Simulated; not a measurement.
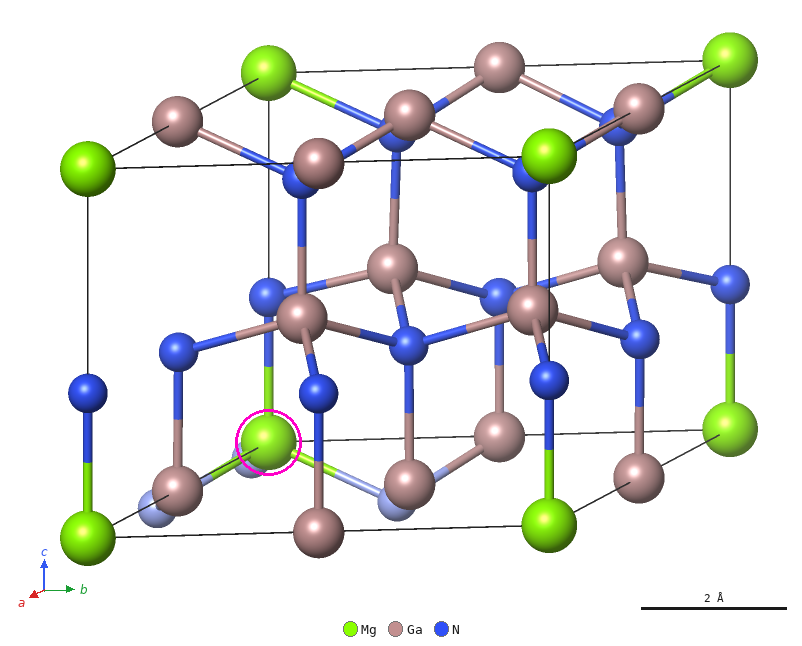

The image is a ball-and-stick drawing of a crystal, viewed slightly off an axis. The conventional unit cell is outlined; an atom on or near a face, edge or corner is repeated at each equivalent position. The neighbours of the ringed atom that lie outside the box are added in fainter colours.

The lattice constants are a = 6.44 Å, b = 6.44 Å, c = 5.24 Å, α = 90.00°, β = 90.00°, γ = 120.00°.

The composition is MgGa7N8.

> What is the Hermann-Mauguin symbol of the space group?

P3m1 (No. 156).

> What sits at the ringed site, and what is around it?

It is the only magnesium atom in the cell, bonded to four N in a tetrahedral arrangement at about 2.0 Å.

> How is Ga coordinated?

Four N in a tetrahedral arrangement at about 1.9 Å.

> In how many dimensions do the bonds extend?

The bonds build a three-dimensional framework.

The initial geometry was a structure listed in the Materials Project, repeated into a supercell with a point defect put in. The atoms were relaxed in a fixed cell with the program, DFT PBE, scalar-relativistic, plane waves, PAW.

The PBE relaxation behind this (16 atoms in its input) needed 2.7 min of wall time on 4 threads of AMD EPYC (Zen 3), with a peak memory of 0.91 GiB. Launch command: `dft run input.yaml --threads 4 --pin off --max-ram 8192MiB --backend cpu --events-out ev --progress --plain --runs-dir out`. The host was shared with other jobs. The program was a development build.
